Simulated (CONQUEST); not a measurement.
## Br: 7 runs along one coordinate

System: Br (I4/mmm, 2 atoms in the cell).
Method: Kohn-Sham DFT of a periodic cell, PBE, PseudoDojo NC PBE, no spin polarisation (CONQUEST 1.3).

The 7 runs differ only in the geometry, by an even scaling of the cell at fixed fractional positions. The structure derives from a Materials Project entry.

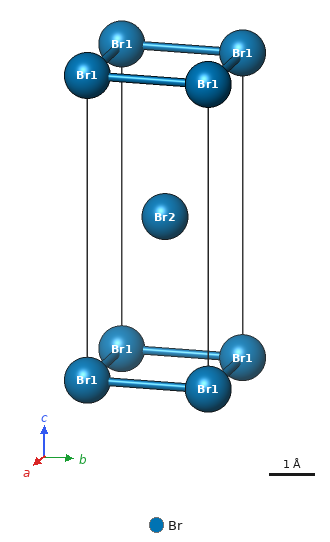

Figure 1. The structure of run 4 (ball-and-stick view of the cell of the calculation, seen slightly off an axis; atoms are numbered from 1 in the order of the input).

### Input of run 4
```
IO.Title Br
IO.Coordinates coords.dat
IO.FractionalAtomicCoords T
IO.Iprint 2
IO.Iprint_init 1
General.NumberOfSpecies 1
General.PseudopotentialType hamann
AtomMove.TypeOfRun static
AtomMove.FullStress T
Grid.PointsAlongX 32
Grid.PointsAlongY 32
Grid.PointsAlongZ 72
DM.SolutionMethod diagon
Diag.MPMesh T
Diag.GammaCentred T
Diag.MPMeshX 9
Diag.MPMeshY 9
Diag.MPMeshZ 4
Diag.kT 0.00183747
minE.SCTolerance 1e-6
SC.MaxIters 100
IO.AtomChargeOutput T
%block ChemicalSpeciesLabel
1 79.900 Br
%endblock
```

Command:
```bash
Conquest
```

Lattice vectors (Å) and fractional positions of run 4:
```
   2.846983    0.000000    0.000000
   0.000000    2.846983    0.000000
   0.000000    0.000000    7.155035
Br  0.000000  0.000000  0.000000
Br  0.500000  0.500000  0.500000
```

Run 3 has the same physical settings and fractional positions; its lattice vectors (Å) are:
```
   2.827876    0.000000    0.000000
   0.000000    2.827876    0.000000
   0.000000    0.000000    7.107013
```

### Results, with one run withheld

| run | volume per atom (Å³) | free energy per atom, from the lowest run given (meV) | pressure (GPa) |
| --- | --- | --- | --- |
| 1 | 27.257 | 54.27 | 5.56 |
| 2 | 27.837 | 37.38 | 3.92 |
| 3 | 28.417 | ? | ? |
| 4 | 28.997 | 13.08 | 2.61 |
| 5 | 29.577 | 5.12 | 1.73 |
| 6 | 30.157 | 1.05 | 0.55 |
| 7 | 30.737 | 0.00 | 0.13 |

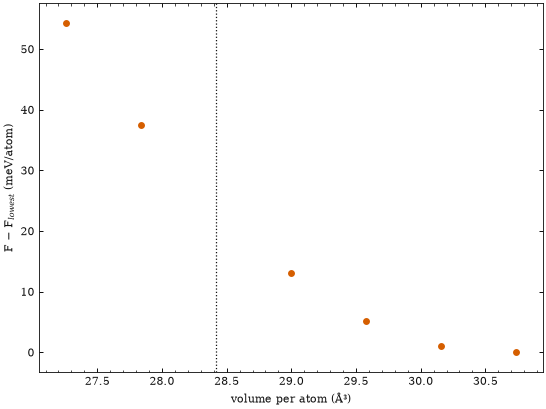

Figure 2. Free energy per atom of the runs given; the dotted line marks run 3.

What should run 3 give?

A cubic polynomial in V^(−2/3) (the Birch–Murnaghan form), fitted to the 6 runs given, misses them by at most 0.20 meV per atom. With x = V^(−2/3) − 0.10582 Å⁻², it reads F = 12.05 + 6306.7 x + 7.3366e+05 x² − 2.3172e+07 x³ (meV per atom). At run 3 it gives 23.64 meV per atom, and the run itself gives 24.16. The slope of the fit gives a pressure −dF/dV of 3.40 GPa there, and the run prints 3.39 GPa. The fit has its minimum at 30.626 Å³ per atom, where V d²F/dV² gives 48 GPa. Cell shape and fractional positions are held, so this is the stiffness under even scaling; the relaxed bulk modulus wasn't computed and can be far lower in a crystal of layers, chains or molecules like this one.

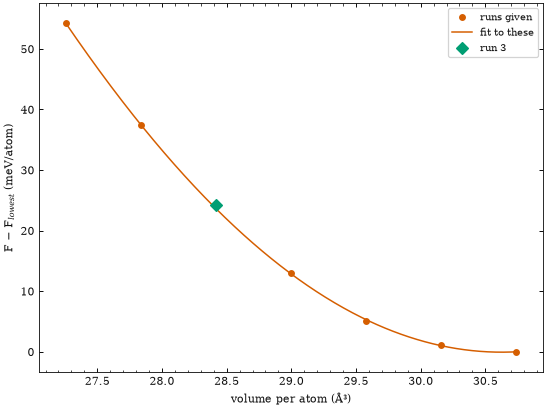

Figure 3. The fit and the withheld run.

### Some lines of the output (run 3)
```
[...]
          DFT Total Energy                 :       -31.433109362171500 Ha
          Free Energy (E-TS)               :       -31.436031044081577 Ha
          DFT Total Energy                 :       -31.434197573538022 Ha
          Free Energy (E-TS)               :       -31.434778113026898 Ha
          DFT Total Energy                 :       -31.434381481739543 Ha
          Free Energy (E-TS)               :       -31.434772246232470 Ha
          DFT Total Energy                 :       -31.434384447659113 Ha
          Free Energy (E-TS)               :       -31.434772020856080 Ha
          DFT Total Energy                 :       -31.434384207827627 Ha
          Free Energy (E-TS)               :       -31.434772116026927 Ha
          DFT Total Energy                 :       -31.434384300586558 Ha
      | Free Energy as E-TS      =       -31.434772116026927 Ha
      |* DFT total energy        =       -31.434384300586558 Ha
    force: Average pressure:      3.39307566 GPa
```

Notes: With a small basis of atomic orbitals these values can differ much from converged plane-wave results.

Time and hardware: 7 timed runs behind this (PBE equation of state) took 8 to 14 s of wall time each (median 10 s), on one thread of Intel Xeon 6975P-C (Granite Rapids). The hosts were shared, so the times are rough.
